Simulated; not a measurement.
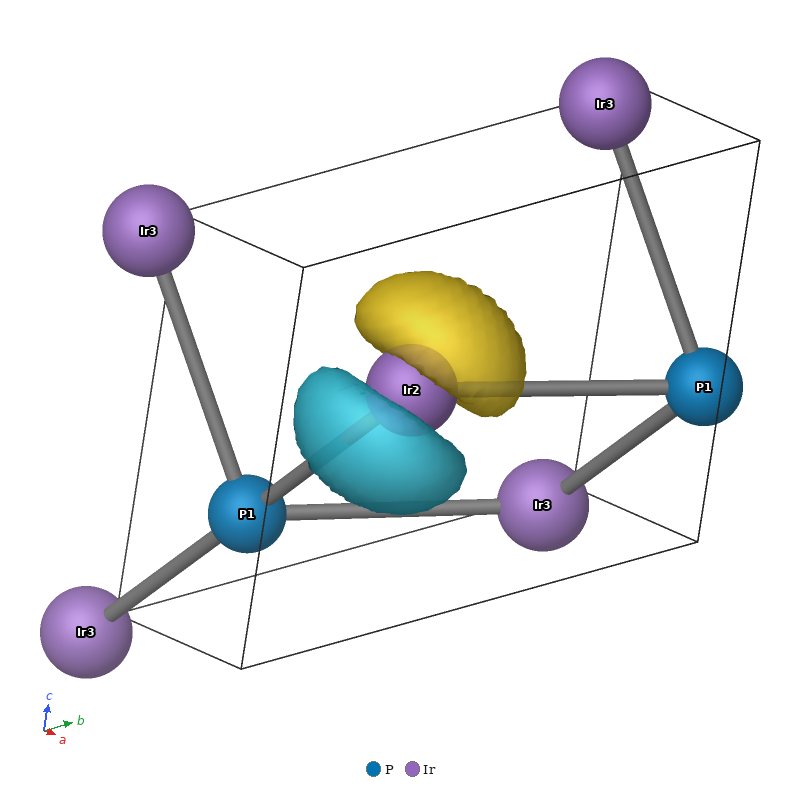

PIr$_{2}$: one atom of the 3-atom cell (and its periodic copies) was moved a little. Density after less density before, yellow at +0.2 and cyan at −0.2 e/Å³, seen slightly off an axis; cell a = 3.91 Å, b = 3.91 Å, c = 3.91 Å, α = 60.00°, β = 60.00°, γ = 60.00°. The lobes lie largely inside the PAW sphere, where the density is a smoothed one.

Space group Fm-3m; the calculation finds a residual pressure of about 2 GPa at this fixed cell.

Level of theory: DFT r2SCAN, scalar-relativistic, plane waves, PAW.

### Which atom moved, and which way?

Ir2 moved towards the yellow lobe, up and to the right in the picture. In the run the shift was 0.05 Å along [−1 1 1] in the axes of the cell drawn.

### How much does the computed force on the atom change?

The force on it changes by 0.81 eV/Å along the move, against it: a stiffness of about 16 eV/Å² for this sublattice shift.

Run times: 100 s (moved atom) and 45 s (base cell), on 1 thread of Arm Neoverse N1, on a shared host.
